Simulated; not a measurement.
The coordinates of a crystal:

```cif
data_structure
_symmetry_space_group_name_H-M 'P 1'
_symmetry_Int_Tables_number 1
_cell_length_a 3.1869
_cell_length_b 11.5608
_cell_length_c 4.5070
_cell_angle_alpha 90.000
_cell_angle_beta 90.000
_cell_angle_gamma 90.000
_cell_volume 166.05
loop_
_atom_site_label
_atom_site_type_symbol
_atom_site_fract_x
_atom_site_fract_y
_atom_site_fract_z
_atom_site_occupancy
Ga1 Ga 0.00000 0.34458 0.00000 1
Ga2 Ga 0.50000 0.65542 0.50000 1
Ga3 Ga 0.00000 0.79325 0.00000 1
Ga4 Ga 0.50000 0.93108 0.50000 1
Ga5 Ga 0.00000 0.06892 0.00000 1
Ga6 Ga 0.50000 0.20675 0.50000 1
N1 N 0.00000 0.93108 0.25000 1
N2 N 0.50000 0.06892 0.75000 1
N3 N 0.00000 0.20675 0.25000 1
N4 N 0.50000 0.34458 0.75000 1
N5 N 0.00000 0.65542 0.25000 1
N6 N 0.50000 0.79325 0.75000 1
```

### Characterise the structure given above.

The formula is GaN. It belongs to space group Pmn2_1 (No. 31) and has a primitive orthorhombic lattice. Atoms per cell: 12 (6 Ga, 6 N). Ga takes three kinds of site: 2a with three N in a trigonal pyramidal arrangement at 1.95 Å; 2a with four N in a tetrahedral arrangement at 1.95 Å; 2a with four N in a tetrahedral arrangement at 1.95 Å. N takes three kinds of site: 2a with four Ga in a tetrahedral arrangement at 1.95 Å; 2a with four Ga in a tetrahedral arrangement at 1.95 Å; 2a with three Ga in a trigonal pyramidal arrangement at 1.95 Å. The contacts within bonding distance build GaN layers parallel to (010).

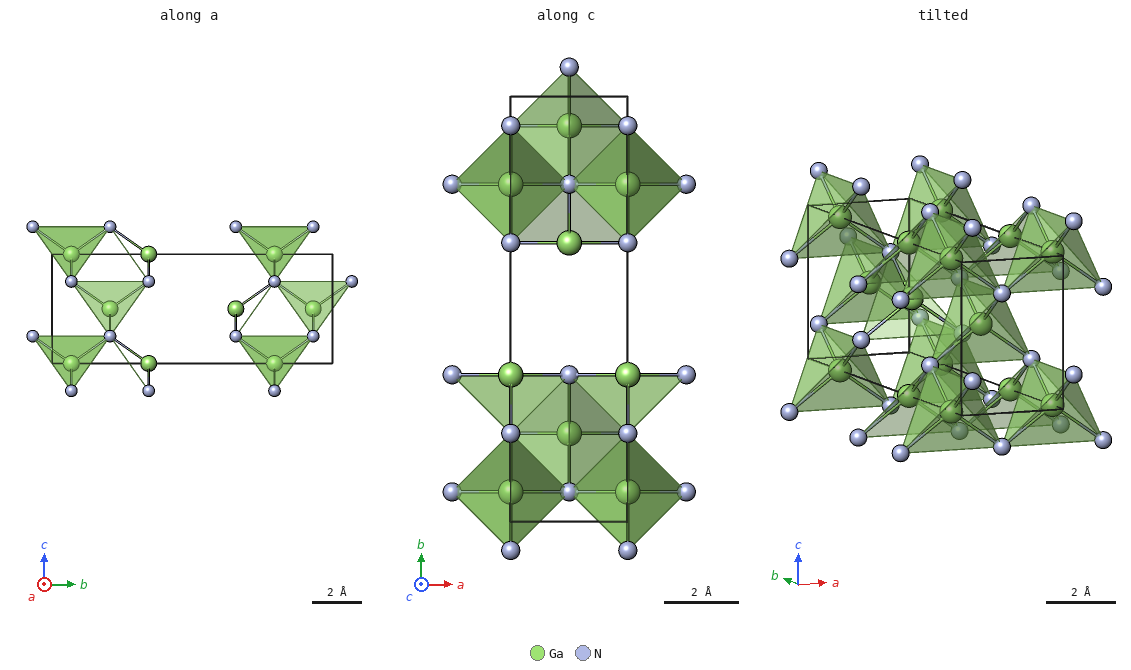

Shown here is a polyhedral view of the crystal, taken along the a axis, along the c axis and slightly off an axis. Atoms at the boundary of the conventional unit cell (the box) are drawn once for each face, edge or corner they touch. Some atoms of the next cells are drawn as well. Colours: gallium green, nitrogen light blue.

It goes back to a structure listed in the Materials Project. The crystal was then opened or pressed together across a cut. It was run through an electronic-structure code as a DFT input.

At this level of theory the run's own cell isn't at rest (forces up to 2.3 eV/Å), so its distances can differ from those at equilibrium, the more so the softer the solid.

Time and hardware: the PBE single point behind this (12 atoms in its input) needed 19 s on 2 threads of Intel Xeon Platinum 8124M (Skylake/Cascade Lake), with a peak memory of 0.66 GiB. Command: `dft run input.yaml --threads 2 --pin off --max-ram 5120MiB --backend cpu --events-out ev --progress --plain --runs-dir out`. The host was shared with other jobs. The program was a development build.
